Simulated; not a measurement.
**A point defect in HfO2: densities and their changes**

Supercell: a = 8.74 Å, b = 8.74 Å, c = 8.74 Å, α = 108.93°, β = 107.56°, γ = 111.95°.

These are results of DFT PBE, scalar-relativistic, plane waves, PAW, not measurements.

Core electrons are frozen (PAW), so the maps are meaningful between the atoms, not at the nuclei.

Part 1: The defect

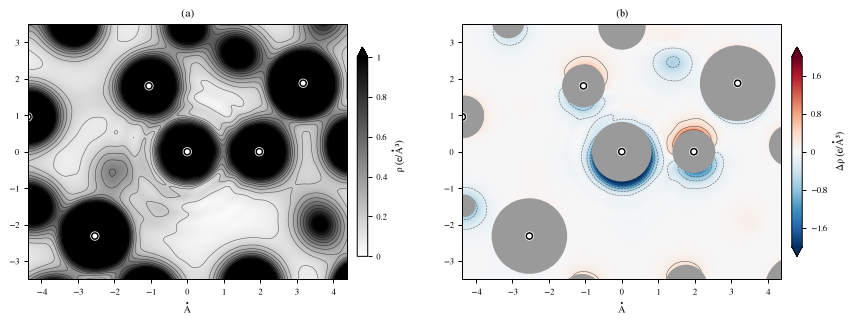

A point defect in HfO2, in a 48-site supercell (relaxed): (a) valence pseudo-density and (b) its difference from the perfect crystal, on a plane through the defect site (centre) and two of its neighbours; periodic copies of the defect may show near the edges. Circles mark nuclei; grey discs cover the cores in (b).

Host space group P2_12_12; k mesh 2×2×2, Gaussian smearing of 0.05 eV; spin-polarised. The host cell comes from a database of computed structures, not from a measurement. Periodic copies of the defect are only 8.7 Å apart, so its states may overlap. The defect started at one place with small seeded moments; other sites and spin states weren't tried.

Which defect is it: a hafnium vacancy, interstitial H or Zn on a hafnium site?

Answer. Zn on a hafnium site: the site holds an atom whose density differs from that of its host twins. Counted by group (filled d shells left out), the cell holds 2 valence electrons fewer than the perfect one.

Part 2: Spin

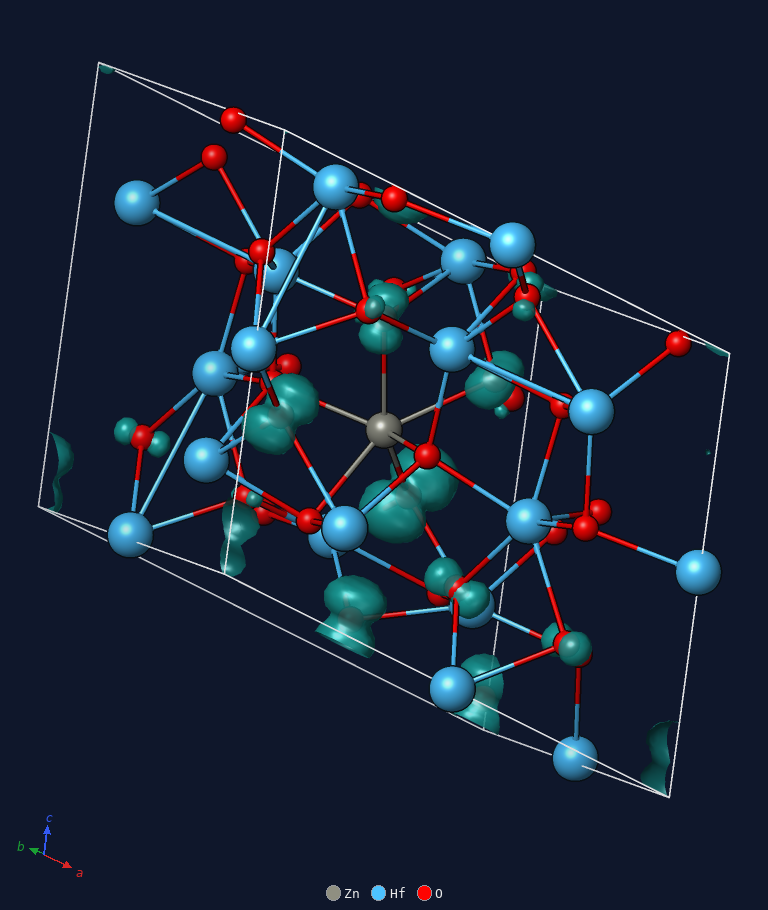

Zn on a hafnium site in HfO2 (48-site supercell, relaxed). Spin density (up less down): teal surfaces at +0.06, none at −0.06 e/Å³, in the supercell (defect at the centre) seen slightly off an axis.

How large is the moment, and where does it sit?

Answer. The supercell carries 2.0 μB.
- The unpaired spin is partly localised: about 50 % of it stands above the even share that like atoms far from the site hold, and about 40 % lies on the seven atoms within 2.3 Å of the site, out of 48. The largest shares are on one O atom 2.0 Å from the site (25 %), one O atom 3.7 Å from the site (15 %), one O atom 4.3 Å from the site (10 %) and one O atom 3.1 Å from the site (10 %).
- Shares are sums over atomic cells sized by the Bader volumes.

Part 3: Changing the charge

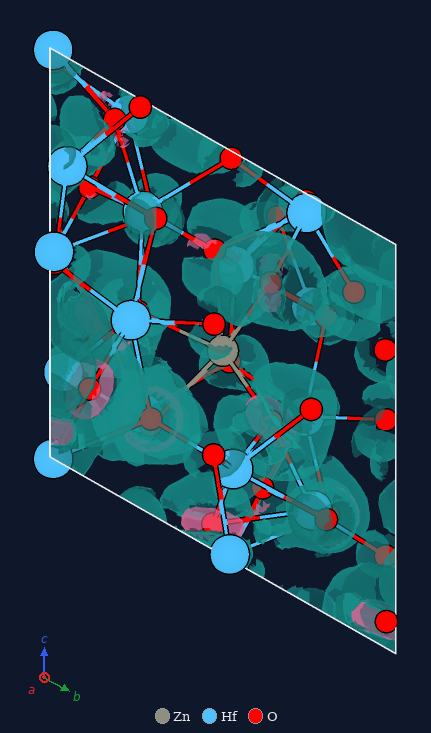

Zn on a hafnium site in HfO2 (48-site supercell, charge −1 at the neutral defect's positions). Change of density from the neutral defect, for each electron added, positive where density is gained: teal surfaces at +0.003 and pink ones at −0.003 1/Å³, in the supercell (defect at the centre) seen along the a axis (the regions close to the nuclei are left out). Cores are masked to 0.8 Å (Zn), 1.0 Å (Hf) and 0.6 Å (O).

Host space group P2_12_12; k mesh 2×2×2, Gaussian smearing of 0.05 eV; spin-polarised; the charge is compensated by a uniform background, with no correction for the cell's size. The host cell comes from a database of computed structures, not from a measurement. Periodic copies of the defect are only 8.7 Å apart, so its states may overlap. The defect started at one place with small seeded moments; other sites and spin states weren't tried.

Where does the charge come from or go?

Answer. The map is the change of the whole density, so it holds the host's screening as well as the carrier: about 15 % of it stands above the even share that like atoms far from the site hold, and about 20 % lies on the seven atoms within 2.3 Å of the site, out of 48. The largest shares are on one O atom 4.3 Å from the site (under 10 %), one O atom 3.1 Å from the site (under 10 %) and one O atom 2.0 Å from the site (under 10 %). Shares are sums over atomic cells sized by the Bader volumes. The moment goes from 2.0 to 1.0 μB. The moment changes by about one μB, so the electron added is of one spin; this alone doesn't say whether it belongs to the defect or to a host band. The neutral cell has no gap at its Fermi level: its highest electrons sit in a partly filled band, so moments needn't be whole; PBE's narrow gaps, its spreading of carriers and the small cell can add to this.

Run times: 10 min (neutral defect), 40 s (perfect supercell) and 8.7 min (charged defect), on 4 threads of Arm Neoverse N1, with other jobs on the host.
